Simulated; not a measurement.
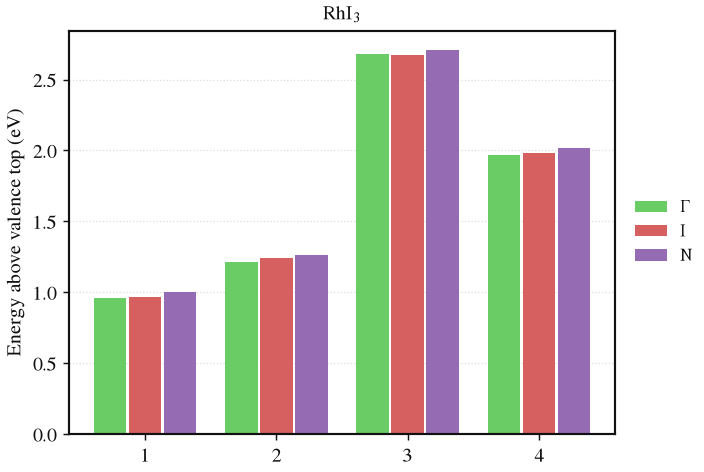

Lowest conduction level at each named k point, counted from the valence-band top at X, by several methods on one cell of RhI₃, space group C2/m (No. 12), 8 atoms in the primitive cell, relaxed with r2SCAN+rVV10; a = 6.80 Å, b = 6.80 Å, c = 6.84 Å, α = 98.83°, β = 98.83°, γ = 119.99°. All runs are without spin-orbit coupling and carry no moments. In reduced coordinates of the cell that was run, I is (−0.5, 0.5, 0.5), N is (−0.5, 0, 0) and X is (−0.5, 0.5, 0).

**Which column is which method? They are r2SCAN, PBE0, PBE and HSE06.**

1 is PBE; 2 is r2SCAN; 3 is PBE0; 4 is HSE06.

| method | program | Γ (eV) | I (eV) | N (eV) |
| --- | --- | --- | --- | --- |
| PBE | unnamed code | 0.96 | 0.97 | 1.00 |
| r2SCAN | unnamed code | 1.21 | 1.24 | 1.26 |
| HSE06 | unnamed code | 1.97 | 1.98 | 2.02 |
| PBE0 | unnamed code | 2.68 | 2.67 | 2.71 |

**Does PBE0 shift these levels rigidly from PBE?**

The shifts are +1.72 eV at Γ, +1.70 eV at I and +1.71 eV at N, and at points that aren't plotted +1.73 eV (Z), +1.70 eV (M) and +1.67 eV (X): over the named points that both runs hold, a spread of 0.06 eV on a mean of 1.70 eV, so one shift describes them well.

Settings. PBE: built-in PAW set, 4×4×4 k mesh, 420 eV cutoff, Fermi-Dirac smearing of 0.02 eV. r2SCAN: built-in PAW set, 4×4×4 k mesh, 500 eV cutoff, fixed occupations. HSE06: built-in PAW set, 4×4×2 k mesh, 420 eV cutoff, fixed occupations. PBE0: built-in PAW set, 4×4×2 k mesh, 420 eV cutoff, fixed occupations.

Spin-orbit coupling is left out, which matters for I. The cell comes from a database of computed structures, and whether it is the stable form of this composition wasn't checked. r2SCAN, HSE06 and PBE0: the PAW data sets were made with another functional. LDA, GGA and most meta-GGA functionals understate gaps. HSE06 and PBE0: the k mesh is coarse, so the values aren't converged, least of all with exact exchange. In reduced coordinates of the cell that was run, Z is (0, 0, 0.5), M is (−0.5, 0, 0.5) and X is (−0.5, 0.5, 0).

Wall-clock times with 8 atoms in the input: PBE band structure, 32 s; r2SCAN single point, 37 s; PBE0 single point, 8.1 min; HSE06 single point, 8.2 min. They ran on 4 threads of Arm Neoverse N1. Launch command: `dft run input.yaml --threads 4 --pin off --max-ram 5529MiB --backend cpu --events-out ev --progress --plain --runs-dir out`. This isn't a like-for-like benchmark. The hosts were shared with other jobs. The program was a development build.
